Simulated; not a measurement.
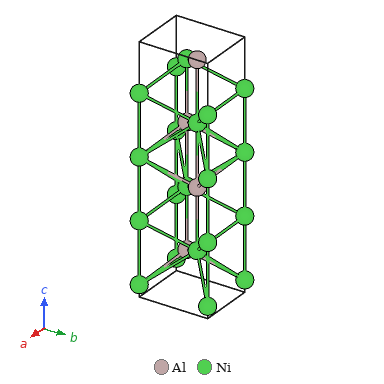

System: AlNi₂, space group P-3m1 (No. 164). The picture shows the cell.

Structure:
```yaml
crystal:
  lattice:
    - [-4.02426, 0.00000, 0.00000]
    - [-2.01213, -3.48511, 0.00000]
    - [0.00000, 0.00000, 9.94163]
  atoms:
    - { symbol: Al, position: [0.33333, 0.33333, 0.64488] }
    - { symbol: Al, position: [0.33333, 0.33333, 0.14488] }
    - { symbol: Al, position: [0.66667, 0.66667, 0.95172] }
    - { symbol: Al, position: [0.66667, 0.66667, 0.45172] }
    - { symbol: Ni, position: [0.33333, 0.33333, 0.89283] }
    - { symbol: Ni, position: [0.33333, 0.33333, 0.39283] }
    - { symbol: Ni, position: [0.66667, 0.66667, 0.70377] }
    - { symbol: Ni, position: [0.66667, 0.66667, 0.20377] }
    - { symbol: Ni, position: [0.00000, 0.00000, 0.79830] }
    - { symbol: Ni, position: [0.00000, 0.00000, 0.29830] }
    - { symbol: Ni, position: [0.00000, 0.00000, 0.54830] }
    - { symbol: Ni, position: [0.00000, 0.00000, 0.04830] }
```

Calculation: rigid slide of a crystal across a plane by tilting cell vector c, one fault a cell, unrelaxed, by plane-wave density functional theory with PAW datasets, free energies less that of the undisturbed cell; scalar-relativistic. Level: PBE, no spin polarisation.

```json
{"setting": "wave cutoff", "value": "420 eV"}
{"setting": "k mesh", "value": "13×13×5"}
{"setting": "occupations", "value": "Gaussian"}
{"setting": "smearing width", "value": "0.15 eV"}
{"setting": "k shift", "value": "(0, 0, 0) (mesh steps)"}
{"setting": "start", "value": "relaxed"}
{"setting": "height of the cut", "value": "0 (fraction of cell vector c)"}
{"setting": "slip vector", "value": "(1, 0) (multiples of cell vectors a and b)"}
```

The points at slip 0.6 and 0.8 follow from computed ones by symmetry.

What does the calculation give for the fault energy and shear traction against slip? The slip takes the values 0.0, 0.1, 0.2, 0.4, 0.6, 0.8.

The highest fault energy among the points, a lower bound to the barrier to rigid slip along this vector, is 9540 mJ/m² at slip 0.4; no local minimum, hence no metastable fault, shows among the points. The shear traction goes from 0 GPa at slip 0.0 to −60 GPa at 0.8, not monotonically, with a high of 94 GPa at 0.4 and a low of −94 GPa at 0.6.

```csv
slip (fraction of the slip vector),fault energy (mJ/m²),shear traction (GPa)
0.0,0.0,0
0.1,381.4,21
0.2,1944.4,60
0.4,9536.0,94
0.6,9536.0,-94
0.8,1944.4,-60
```

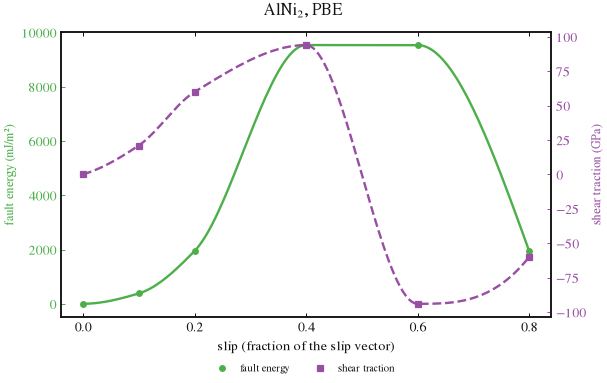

Note: atoms far too close at some points of the scan; no spin polarisation, a magnetic state may lie lower.

Time and hardware: 4 of the runs behind this (PBE single point; inputs of 12 atoms) took 21 s to 2.9 min of wall time each, on 2 threads of Intel Xeon 6985P-C (Granite Rapids). Launch command: `dft run input.yaml --threads 2 --pin off --max-ram 5120MiB --backend cpu --events-out ev --progress --plain --runs-dir out`. The hosts were shared with other jobs. The program was a development build.
